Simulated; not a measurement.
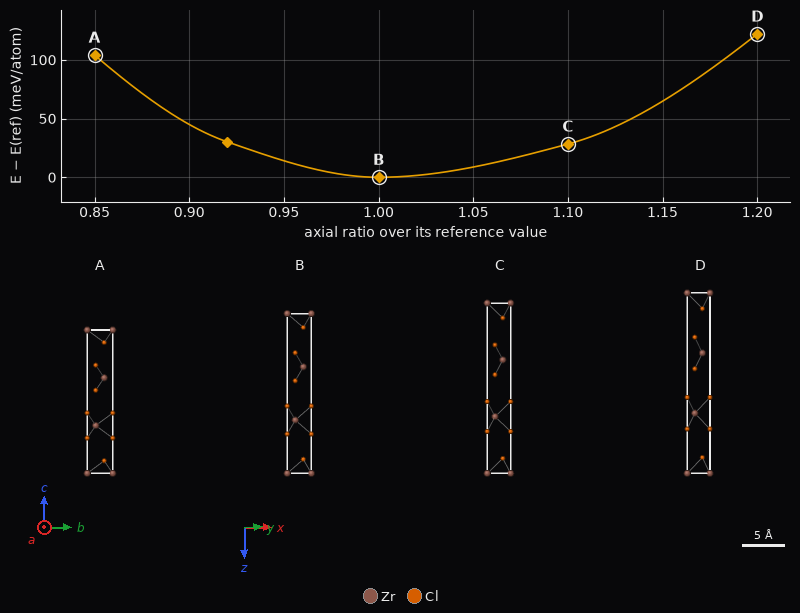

A scan of a crystal of ZrCl$_{2}$ (R3m): the ratio of the cell's length along z to its lengths across, counted as 1 for the reference, is changed at fixed volume (a c/a path), with the atoms kept at their fractional coordinates. x, y and z are the Cartesian axes of the input. The lettered frames are marked on the plot. A ball-and-stick model of the conventional cell (3 times the calculation's cell), seen along the a axis. Lengths and directions refer to the drawn axes.

Method: DFT PBEsol, scalar-relativistic, plane waves, PAW. Set-up: plane-wave cutoff 420 eV; k-point mesh 12 × 12 × 12; occupations gaussian; smearing width 0.05 eV; no spin polarisation. Energies (free energies at the smearing named) are counted from the cell as listed in its source, which wasn't relaxed.

Question: Read off the main features of the energy profile.

Answer: Of the computed points the lowest is at the relative ratio 1.00, 0.0 meV/atom. At the ends of the scan the energy is 104.0 meV/atom (0.85) and 122.0 meV/atom (1.20). The unrelaxed reference is under a pressure of −1.0 GPa. The distortion keeps the space group R3m. At the relative ratio 1.20 the cell of the drawing goes a 3.382 → 3.183 Å, b 3.382 → 3.183 Å, c 19.380 → 21.885 Å.

The computed points:

| axial ratio over its reference value | E − E(ref) (meV/atom) |
| --- | --- |
| 0.85 | 104.0 |
| 0.92 | 30.2 |
| 1.00 | 0.0 |
| 1.10 | 28.3 |
| 1.20 | 122.0 |

Time and hardware: 5 of the runs behind this (PBEsol single point; inputs of 3 atoms) took 17 to 20 s of wall time each (median 18 s), on one thread (processor not recorded). The program was a development build.
